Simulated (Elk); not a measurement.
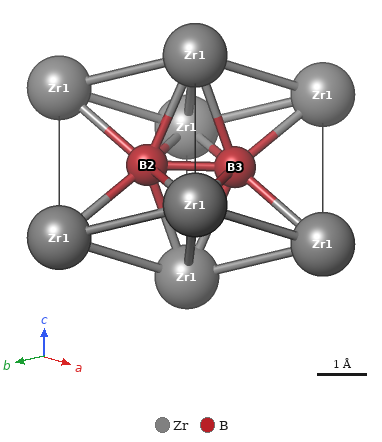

*The structure as given in the input (ball-and-stick view of the cell of the calculation, seen at an oblique angle; atoms are numbered from 1 in the order of the input).*

Density-of-states calculation, with input and output: ZrB2

The run: density-of-states calculation of ZrB2 (P6/mmm, 3 atoms in the cell). Method and program: DFT, LDA (Perdew-Wang), all-electron APW+lo, Dirac cores, scalar-relativistic bands, no spin polarisation (Elk 11.2.3 (patched build)).

The structure derives from an entry of the Crystallography Open Database.

### Standard output
```
┌─────────────────────────────────┐
│ Elk code version 11.2.3 started │
└─────────────────────────────────┘

┌──────────────────┐
│ Current task : 0 │
└──────────────────┘

Warning(gndstate): core states of species 2 leak from the muffin-tin :   0.2257927328E-03

┌───────────────────┐
│ Current task : 10 │
└───────────────────┘

Info(writedos):
 Total density of states written to TDOS.OUT

 Partial density of states written to PDOS_Sss_Aaaaa.OUT
 for all species and atoms

 Spin-quantisation axis :    0.000000000       0.000000000       1.000000000

 Eigenvalues of a random matrix symmetrised with the site
 symmetries in the Yₗₘ basis written to ELMIREP.OUT for all
 species and atoms. Degenerate eigenvalues correspond to
 irreducible representations of each site symmetry group

 Interstitial density of states written to IDOS.OUT

 Fermi energy is at zero in plots

 DOS units are states/Hartree/unit cell

┌──────────────────┐
│ Elk code stopped │
└──────────────────┘
```

### INFO.OUT (set-up, first and last loops)
```
┌─────────────────────────┐
│ Elk code version 11.2.3 │
└─────────────────────────┘

All units are atomic (Hartree, Bohr, etc.)

┌─────────────────────────────────────────────────┐
│ Ground-state run starting from atomic densities │
└─────────────────────────────────────────────────┘

Lattice vectors :
   5.990431815       0.000000000       0.000000000
  -2.995215908       5.187866131       0.000000000
   0.000000000       0.000000000       6.676402398

Reciprocal lattice vectors :
   1.048870182      0.6055654818      -0.000000000
   0.000000000       1.211130964       0.000000000
   0.000000000      -0.000000000      0.9411034465

Unit cell volume      :    207.4862849
Brillouin zone volume :    1.195501734

Muffin-tin inner radius fraction :   0.1000000000E-01

Nuclei treated as point charges

Species : 1 (Zr)
 parameters loaded from : Zr.in
 name : zirconium
 nuclear charge    :   -40.00000000
 electronic charge :    40.00000000
 atomic mass :    166291.1793
 muffin-tin radius :    2.370000000
 number of radial points in muffin-tin :    897
 inner part over the whole radius :   0.9671069190E-02
 number on inner part of muffin-tin    :    641
 approximate nuclear radius :   0.8202877663E-04
 number of mesh points to nuclear radius :    330
 atomic positions (lattice), magnetic fields (Cartesian) :
  1 :   0.00000000  0.00000000  0.00000000    0.00000000  0.00000000  0.00000000

Species : 2 (B)
 parameters loaded from : B.in
 name : boron
 nuclear charge    :   -5.000000000
 electronic charge :    5.000000000
 atomic mass :    19707.24742
 muffin-tin radius :    1.640000000
 number of radial points in muffin-tin :    449
 inner part over the whole radius :   0.9720543778E-02
 number on inner part of muffin-tin    :    309
 approximate nuclear radius :   0.4534157419E-04
 number of mesh points to nuclear radius :    132
 atomic positions (lattice), magnetic fields (Cartesian) :
  1 :   0.33333333 -0.33333333  0.50000000    0.00000000  0.00000000  0.00000000
  2 :  -0.33333333  0.33333333  0.50000000    0.00000000  0.00000000  0.00000000

Total number of atoms per unit cell :    3
Total muffin-tin volume :    92.71443525
 ratio of muffin-tin to unit cell volume :   0.4468460905

Spin treatment :
 spin-unpolarised

Number of Bravais lattice symmetries :   24
Number of crystal symmetries         :   24
Crystal has inversion symmetry
Real symmetric eigensolver will be used

k-point grid :      9     9     7
k-point offset :    0.000000000       0.000000000       0.000000000
k-point set is reduced with full crystal symmetry group
Total number of k-points :       48

Muffin-tin radius times maximum |G+k| :    7.000000000
 using average radius
Maximum |G+k| for APW functions       :    3.716814159
Maximum (1/2)|G+k|²                   :    6.907353747
Maximum |G| for potential and density :    12.00000000
Constant for pseudocharge density :    7
 order of it for each species :   14  14
 order of it for pair densities of each species (exact exchange by exxq0 0: 14) :   14   6
Radial integration step length :    4

G-vector grid sizes :     24    24    27
Number of G-vectors :     6085

Maximum angular momentum used for
 APW functions            :    8
 outer part of muffin-tin :    6
 inner part of muffin-tin :    3

Total nuclear charge    :   -50.00000000
Total core charge       :    32.00000000
Total valence charge    :    18.00000000
Total excess charge     :    0.000000000
Total electronic charge :    50.00000000

Effective Wigner radius, rₛ :   0.9968816313

Number of empty states         :     30
Total number of valence states :     40
Total number of core states    :     32

Third-order local-orbitals added for an l without core states : T
Total number of local-orbitals :     27

Exchange-correlation functional :      3     0     0
 Perdew-Wang/Ceperley-Alder, Phys. Rev. B 45, 13244 (1992)
 gradient requirement :    0
 local density approximation (LDA)

Smearing type :    3
 Fermi-Dirac
Smearing width :   0.3000000000E-02
Effective electronic temperature (K) :    947.3250744

Mixing type :    3
 Broyden mixing, J. Phys. A: Math. Gen. 17, L317 (1984)

Kohn-Sham potential initialised from atomic data

┌──────────────────────────────┐
│ Self-consistent loop started │
└──────────────────────────────┘

┌─────────────────┐
│ Loop number : 1 │
└─────────────────┘

Energies :
 Fermi                       :     0.34458196036409
 sum of occupied eigenvalues :     -2148.7099818520
 electron kinetic            :      3759.3859546789
 core electron kinetic       :      3686.5671044844
 Coulomb                     :     -7286.7140396179
 Coulomb potential           :     -5755.5775937000
 nuclear-nuclear             :     -446.65227272129
 electron-nuclear            :     -7933.1193864205
 Hartree                     :      1093.0576195239
 Madelung                    :     -4408.9252427679
 xc potential                :     -152.51834283089
 exchange                    :     -113.69474155879
 correlation                 :     -4.3332300786685
 electron entropic           :    -0.37567861355572E-03
 total energy                :     -3645.3564322551

Charges :
 core                        :    32.00000000
 valence                     :    18.00000000
 interstitial                :    5.119597128
 muffin-tins (core leakage)
  species : 1 (Zr)
   atom 1                    :    37.12927557     (  0.1474903560E-04)
  species : 2 (B)
   atom 1                    :    3.875563649     (  0.2288674206E-03)
   atom 2                    :    3.875563649     (  0.2288674206E-03)
 total in muffin-tins        :    44.88040287
 total calculated charge     :    49.99951865
 total charge                :    50.00000000
 error                       :   0.4813464630E-03

┌─────────────────┐
│ Loop number : 2 │
└─────────────────┘

Energies :
 Fermi                       :     0.34542768276085
 sum of occupied eigenvalues :     -2148.7369921019
 electron kinetic            :      3759.4099936789
 core electron kinetic       :      3686.6350649035
 Coulomb                     :     -7286.7839238007
 Coulomb potential           :     -5755.4924652930
 nuclear-nuclear             :     -446.65227272129
 electron-nuclear            :     -7933.3464917539
 Hartree                     :      1093.2148406745
 Madelung                    :     -4409.0376911542
 xc potential                :     -152.65452048781
 exchange                    :     -113.69752684514
 correlation                 :     -4.3332681458772
 electron entropic           :    -0.37372705804452E-03
 total energy                :     -3645.4050988398

Charges :
 core                        :    32.00000000
 valence                     :    18.00000000
 interstitial                :    5.120617829
 muffin-tins (core leakage)
  species : 1 (Zr)
   atom 1                    :    37.13898149     (  0.1472281008E-04)
  species : 2 (B)
   atom 1                    :    3.870200339     (  0.2289456767E-03)
   atom 2                    :    3.870200339     (  0.2289456767E-03)
 total in muffin-tins        :    44.87938217
 total calculated charge     :    49.99952088
 total charge                :    50.00000000
 error                       :   0.4791224844E-03

RMS change in Kohn-Sham potential (target) :   0.1612835064     (  0.1000000000E-05)
Absolute change in total energy (target)   :   0.4866658475E-01 (  0.1000000000E-04)

[... loops left out ...]

┌──────────────────┐
│ Loop number : 16 │
└──────────────────┘

Energies :
 Fermi                       :     0.45275971081184
 sum of occupied eigenvalues :     -2145.4891416530
 electron kinetic            :      3762.6008016139
 core electron kinetic       :      3686.9114379241
 Coulomb                     :     -7289.1329090681
 Coulomb potential           :     -5751.5778032548
 nuclear-nuclear             :     -446.65227272129
 electron-nuclear            :     -7942.0790019953
 Hartree                     :      1099.5983656485
 Madelung                    :     -4413.3440074407
 xc potential                :     -156.51214001209
 exchange                    :     -113.81001068556
 correlation                 :     -4.3352840326786
 electron entropic           :    -0.33284645109684E-03
 total energy                :     -3644.6777350189

Charges :
 core                        :    32.00000000
 valence                     :    18.00000000
 interstitial                :    5.134696801
 muffin-tins (core leakage)
  species : 1 (Zr)
   atom 1                    :    37.56844354     (  0.1389271669E-04)
  species : 2 (B)
   atom 1                    :    3.648429830     (  0.2257927363E-03)
   atom 2                    :    3.648429830     (  0.2257927363E-03)
 total in muffin-tins        :    44.86530320
 total calculated charge     :    49.99958582
 total charge                :    50.00000000
 error                       :   0.4141760608E-03

RMS change in Kohn-Sham potential (target) :   0.1135154067E-07 (  0.1000000000E-05)
Absolute change in total energy (target)   :   0.6058779491E-05 (  0.1000000000E-04)

Convergence targets achieved

┌──────────────────┐
│ Loop number : 17 │
└──────────────────┘

Energies :
 Fermi                       :     0.45275972064064
 sum of occupied eigenvalues :     -2145.4891411948
 electron kinetic            :      3762.6008022487
 core electron kinetic       :      3686.9114383970
 Coulomb                     :     -7289.1329092503
 Coulomb potential           :     -5751.5778033070
 nuclear-nuclear             :     -446.65227272129
 electron-nuclear            :     -7942.0790023152
 Hartree                     :      1099.5983657863
 Madelung                    :     -4413.3440075968
 xc potential                :     -156.51214013652
 exchange                    :     -113.81001069735
 correlation                 :     -4.3352840330561
 electron entropic           :    -0.33284643139614E-03
 total energy                :     -3644.6777345784

Charges :
 core                        :    32.00000000
 valence                     :    18.00000000
 interstitial                :    5.134696774
 muffin-tins (core leakage)
  species : 1 (Zr)
   atom 1                    :    37.56844354     (  0.1389271845E-04)
  species : 2 (B)
   atom 1                    :    3.648429843     (  0.2257927328E-03)
   atom 2                    :    3.648429843     (  0.2257927328E-03)
 total in muffin-tins        :    44.86530323
 total calculated charge     :    49.99958582
 total charge                :    50.00000000
 error                       :   0.4141760681E-03

┌──────────────────────────────┐
│ Self-consistent loop stopped │
└──────────────────────────────┘

Warning : core states of species 2 leak from the muffin-tin :   0.2257927328E-03

Wrote STATE.OUT
```

### File EVALCORE.OUT
```
Species :    1 (Zr), atom :    1
 n =  1, l =  0, k =  1 :   -653.1369856
 n =  2, l =  0, k =  1 :   -89.91530179
 n =  2, l =  1, k =  1 :   -82.31354323
 n =  2, l =  1, k =  2 :   -79.16387048
 n =  3, l =  0, k =  1 :   -14.14176142
 n =  3, l =  1, k =  1 :   -11.31058028
 n =  3, l =  1, k =  2 :   -10.80836080
 n =  3, l =  2, k =  2 :   -5.796630891
 n =  3, l =  2, k =  3 :   -5.704795296

Species :    2 (B), atom :    1
 n =  1, l =  0, k =  1 :   -5.837261596

Species :    2 (B), atom :    2
 n =  1, l =  0, k =  1 :   -5.837261596
```

### File LINENGY.OUT
```
Species : 1 (Zr), atom : 1
 APW functions :
  l = 0, energy derivative = 0 :   0.1500000000
  l = 1, energy derivative = 0 :   0.1500000000
  l = 2, energy derivative = 0 :   0.1500000000
  l = 3, energy derivative = 0 :   0.1500000000
  l = 4, energy derivative = 0 :   0.1500000000
  l = 5, energy derivative = 0 :   0.1500000000
  l = 6, energy derivative = 0 :   0.1500000000
  l = 7, energy derivative = 0 :   0.1500000000
  l = 8, energy derivative = 0 :   0.1500000000
 local-orbital functions :
  l.o. = 1, l = 0, energy derivative = 0 :   0.1500000000
  l.o. = 1, l = 0, energy derivative = 1 :   0.1500000000
  l.o. = 2, l = 1, energy derivative = 0 :   0.1500000000
  l.o. = 2, l = 1, energy derivative = 1 :   0.1500000000
  l.o. = 3, l = 2, energy derivative = 0 :   0.1500000000
  l.o. = 3, l = 2, energy derivative = 1 :   0.1500000000
  l.o. = 4, l = 0, energy derivative = 0 :   0.1500000000
  l.o. = 4, l = 0, energy derivative = 0 :   -1.322711563
  l.o. = 5, l = 1, energy derivative = 0 :   0.1500000000
  l.o. = 5, l = 1, energy derivative = 0 :  -0.4990564163

Species : 2 (B), atom : 1
 APW functions :
  l = 0, energy derivative = 0 :   0.1500000000
  l = 1, energy derivative = 0 :   0.1500000000
  l = 2, energy derivative = 0 :   0.1500000000
  l = 3, energy derivative = 0 :   0.1500000000
  l = 4, energy derivative = 0 :   0.1500000000
  l = 5, energy derivative = 0 :   0.1500000000
  l = 6, energy derivative = 0 :   0.1500000000
  l = 7, energy derivative = 0 :   0.1500000000
  l = 8, energy derivative = 0 :   0.1500000000
 local-orbital functions :
  l.o. = 1, l = 0, energy derivative = 0 :   0.1500000000
  l.o. = 1, l = 0, energy derivative = 1 :   0.1500000000
  l.o. = 2, l = 1, energy derivative = 0 :   0.1500000000
  l.o. = 2, l = 1, energy derivative = 1 :   0.1500000000
  l.o. = 3, l = 1, energy derivative = 0 :   0.1500000000
  l.o. = 3, l = 1, energy derivative = 1 :   0.1500000000
  l.o. = 3, l = 1, energy derivative = 2 :   0.1500000000

Species : 2 (B), atom : 2
 APW functions :
  l = 0, energy derivative = 0 :   0.1500000000
  l = 1, energy derivative = 0 :   0.1500000000
  l = 2, energy derivative = 0 :   0.1500000000
  l = 3, energy derivative = 0 :   0.1500000000
  l = 4, energy derivative = 0 :   0.1500000000
  l = 5, energy derivative = 0 :   0.1500000000
  l = 6, energy derivative = 0 :   0.1500000000
  l = 7, energy derivative = 0 :   0.1500000000
  l = 8, energy derivative = 0 :   0.1500000000
 local-orbital functions :
  l.o. = 1, l = 0, energy derivative = 0 :   0.1500000000
  l.o. = 1, l = 0, energy derivative = 1 :   0.1500000000
  l.o. = 2, l = 1, energy derivative = 0 :   0.1500000000
  l.o. = 2, l = 1, energy derivative = 1 :   0.1500000000
  l.o. = 3, l = 1, energy derivative = 0 :   0.1500000000
  l.o. = 3, l = 1, energy derivative = 1 :   0.1500000000
  l.o. = 3, l = 1, energy derivative = 2 :   0.1500000000
```

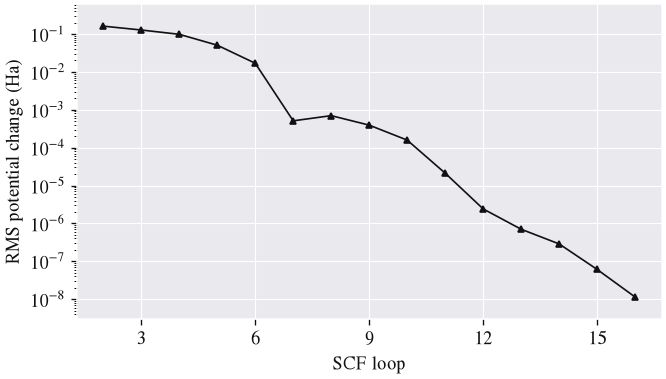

*Convergence of the self-consistent field: RMS potential change against the SCF loop.*

The residual falls almost steadily, with no more than small rises.

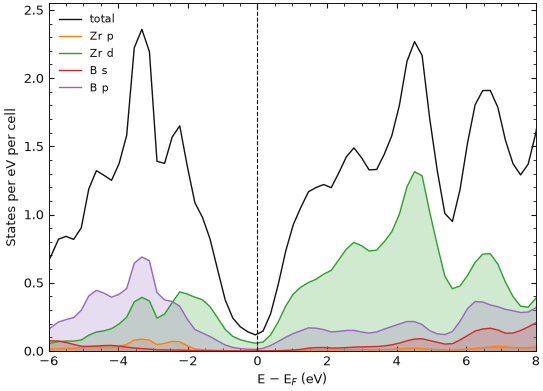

*Density of states (resolved by atom and angular momentum inside the muffin-tin spheres), with energies from the Fermi level.*

This output came from the following input.

### Input (elk.in)
```
tasks
  0
  10

xctype
  3

rgkmax
  7.0

gmaxvr
  12.0

lmaxapw
  8

lmaxo
  6

lmaxi
  3

nrmtscf
  1.5

nempty
  10

epspot
  1e-06

epsengy
  1e-05

maxscl
  120

lradstp
  4

swidth
  0.003

sppath
  './'

avec
  5.99043181506 0.00000000000 0.00000000000
  -2.99521590753 5.18786613149 0.00000000000
  0.00000000000 0.00000000000 6.67640239830

atoms
  2
  'Zr.in'
  1
  0.000000000000 0.000000000000 0.000000000000   0.000 0.000 0.000
  'B.in'
  2
  0.333333333000 0.666666667000 0.500000000000   0.000 0.000 0.000
  0.666666667000 0.333333333000 0.500000000000   0.000 0.000 0.000

ngridk
  9 9 7

wplot
  150 100 1
  -0.45 0.75
```

Command:
```bash
OMP_NUM_THREADS=1 elk
```

### Summary

| quantity | value |
| --- | --- |
| outcome | converged |
| space group (tolerance 0.01 Å) | P6/mmm (191) |
| total energy | −3644.677735 hartree |
| Fermi energy | 0.452760 hartree |
| hardware | 1 thread of Arm Neoverse V1, 24 GiB of memory available, shared host |
| wall time | 24 s |
| peak memory | 0.06 GiB |

Warnings of the run: core states of species 2 leak from the muffin-tin.
